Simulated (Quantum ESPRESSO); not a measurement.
System: Ti₃Al, space group P-6m2 (No. 187).

Structure:
```xyz
4
Lattice="2.9275 0.0000 0.0000 -1.4638 2.5353 0.0000 0.0000 0.0000 9.2264" Properties=species:S:1:pos:R:3 pbc="T T T"
Ti    0.0000    1.6902    2.3011
Ti    0.0000    1.6902    6.9253
Ti    1.4638    0.8451    0.0000
Al    1.4638    0.8451    4.6132
```

Computed with Quantum ESPRESSO 7.5: plane-wave DFT, no spin polarisation; energies at scaled volumes of the given cell, shape and fractions fixed, counted from the fit's minimum, third-order Birch-Murnaghan fit. Level: PBE.

- k mesh: 10×10×3
- occupations: Fermi–Dirac
- smearing width: 0.05 eV
- potentials: SSSP 1.3 efficiency PBE
- wave cutoff: 748.3 eV
- density cutoff: 5987 eV

What does the calculation give for the energy against volume? The volume takes the values 16.09, 16.44, 16.78, 17.12, 17.46, 17.80, 18.15 Å³/atom.

A third-order Birch–Murnaghan fit gives V0 = 17.16 Å³/atom, B0 = 110 GPa and B′ = 3.8. The energy is 25.33 meV/atom at volume 16.09 Å³/atom and 17.74 meV/atom at 18.15 Å³/atom; the lowest computed point is at volume 17.12 Å³/atom (0.03 meV/atom).

| volume (Å³/atom) | energy (meV/atom) |
| --- | --- |
| 16.09 | 25.33 |
| 16.44 | 11.33 |
| 16.78 | 3.07 |
| 17.12 | 0.03 |
| 17.46 | 1.75 |
| 17.80 | 7.78 |
| 18.15 | 17.74 |

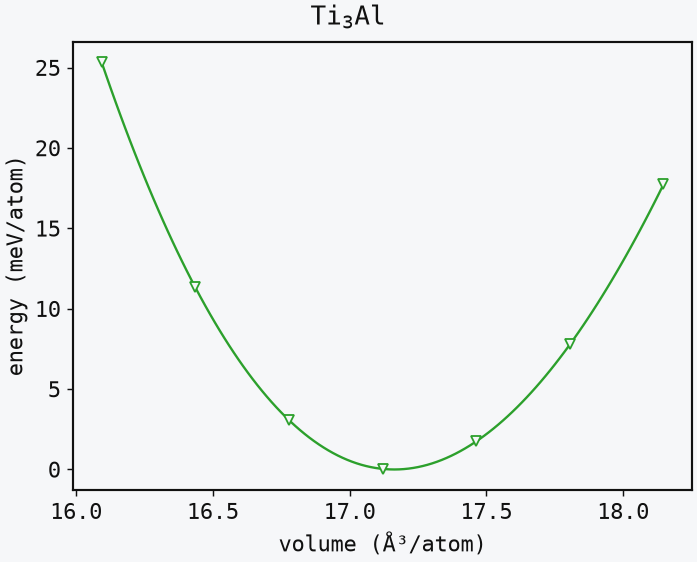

Caveats: the atomic fractions, and in a volume scan the shape, are frozen while scaling, which makes layered, chain and framework solids too stiff.

Run time: the PBE equation of state behind this (4 atoms in its input) took 6.6 min on one thread of Intel Xeon 6975P-C (Granite Rapids). Command: `OMP_NUM_THREADS=1 pw.x -in pw.in > pw.out`. The host was shared with other jobs, which can slow a run.
